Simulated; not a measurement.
# AlP: the cost of one run

Program: an electronic-structure code through its Python package. The levels of theory stand in the script. These are calculated values, not measurements.

The COD entry's cell or inner coordinates are ideal or old and differ from later refinements, so a difference from it is no clean test against experiment.

## Step 1: The system

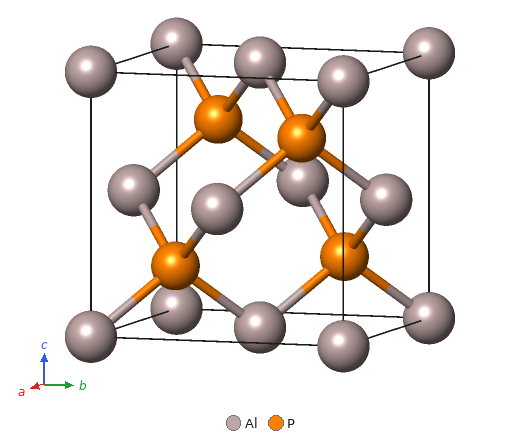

The starting structure, viewed slightly off an axis; aluminium light grey, phosphorus orange. The cell is the conventional one. Atoms on cell faces are repeated.

No structure file is read: the coordinates are typed or built in the script.

## Step 2: The script

nc_paw_alp.py reads:

```python
"""Norm-conserving against PAW potentials for AlP."""

import dft as az
import numpy as np

XC = "pbesol"
KMESH = (6, 6, 6)
SIGMA = 0.05


def count_gap(report):
    # lowest empty less highest filled band, counting bands; zero where they overlap
    return max(report.get("gap_by_band_count_ev") or 0.0, 0.0)

lattice = az.Lattice.of(
    (0.0, 2.7255, 2.7255),
    (2.7255, 0.0, 2.7255),
    (2.7255, 2.7255, 0.0),
)
sites = [
    ("Al", (0.0, 0.0, 0.0)),
    ("P", (0.25, 0.25, 0.25)),
]
system = az.Crystal(lattice=lattice)
for symbol, position in sites:
    system = system.atom(symbol, position)

model = (
    system.calculation()
    .functional(XC)
    .kpoints(mesh=KMESH, center="monkhorst-pack")
    .occupations(az.OccupationsMethod.GAUSSIAN, width=SIGMA)
    .stress()
    .forces()
    .band_table()
)
variants = {
    "PAW": model.pseudopotentials("paw"),
    "norm-conserving": model.pseudopotentials("nc"),
}
# totals differ by the cores that each treatment holds, so compare what does not depend on them
rows = []
for label, variant in variants.items():
    summary = variant.run(threads=1).report
    levels = np.array(summary["eigenvalues_ev"][0]) - summary["fermi_energy_ev"]
    print(label, "levels at the first k-point near E_F:", np.round(levels[np.abs(levels) < 5], 3))
    rows.append((label, summary["n_electrons"], np.trace(summary["stress_gpa"]) / 3, count_gap(summary)))
lines = [",".join(["treatment", "electrons in bands", "P GPa", "gap by band count eV"])] + [",".join(f"{v:.4f}" if isinstance(v, float) else str(v) for v in row) for row in rows]
print("\n".join(lines))
with open("nc_paw.csv", "w") as handle:
    handle.write("\n".join(lines) + "\n")
```

## Step 3: The calls as engine input

The package turns the script's settings into the engine's input (first run):

```yaml
crystal:
  lattice:
    - [0.0, 2.7255, 2.7255]
    - [2.7255, 0.0, 2.7255]
    - [2.7255, 2.7255, 0.0]
  atoms:
    - { symbol: Al, position: [0.0, 0.0, 0.0] }
    - { symbol: P, position: [0.25, 0.25, 0.25] }
kpoints:
  mp_grid:
    grid: [6, 6, 6]
    shift: [0.5, 0.5, 0.5]
hamiltonian:
  xc: pbesol
  pseudopotentials:
    kind: paw
scf:
  occupations:
    method: gaussian
    width: 0.05
output:
  forces: true
  stress: true
  eigenvalues: true
```

## Step 4: Launch

The run is started by

```
> python nc_paw_alp.py
```

**Question.** How long does this script take on 1 thread of Arm Neoverse V2, shared host, and how much memory does it need?

About 3.3 s, with a peak of 0.35 GiB.
